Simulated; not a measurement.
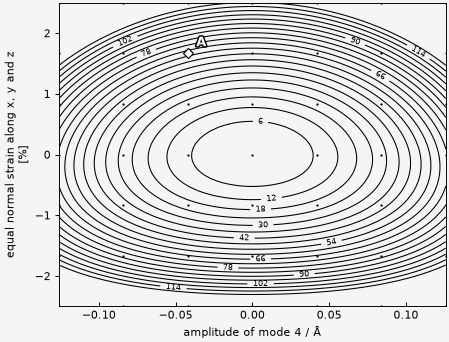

Si (I4/mmm, No. 139; 4 atoms in the cell). The energy is mapped over a normal mode and a strain (zone-centre modes of the 4-atom cell of this scan) (x along [1 0 0], y along [0 1 0], z along [0 0 1] of the conventional cell). First axis: amplitude of mode 4 (135 cm⁻¹), largest displacement in the unstrained cell. Second axis: equal normal strain along x, y and z. Nothing is relaxed (the pattern is fixed in fractional coordinates). Grid: 7 × 7 points; 28 points were computed and 21 follow by symmetry. Points are written as (first, second). All energies are given in meV per cell relative to the lowest grid point. The band gap closes in part of the range. Method: DFT LDA, scalar-relativistic, plane waves, PAW. Settings: cutoff 420 eV, k-mesh 10×10×10, gaussian smearing 0.03 eV, no spin polarisation.

The picture shows contour lines labelled in meV (none above 120), dots at the grid points, the point A. Between grid points the surface is interpolated.

### Which way does the force act at A, and how strong is it?

A, at (−0.042 Å, 1.67 %), is not a stationary point. The computed force is 400 meV for each Å towards larger values of the first coordinate and 65 meV for each 1 % towards smaller values of the second coordinate.

PAW datasets: the set soft_1.

Cost: the run behind this (4 atoms in its input) needed 9.7 min of wall time on one thread of Arm Neoverse N1. The command was `dft run input.yaml --threads 1 --pin off --max-ram 2048MiB --backend cpu --events-out ev --progress --plain --runs-dir out`. The host was shared, so the time is rough. The program was a development build.
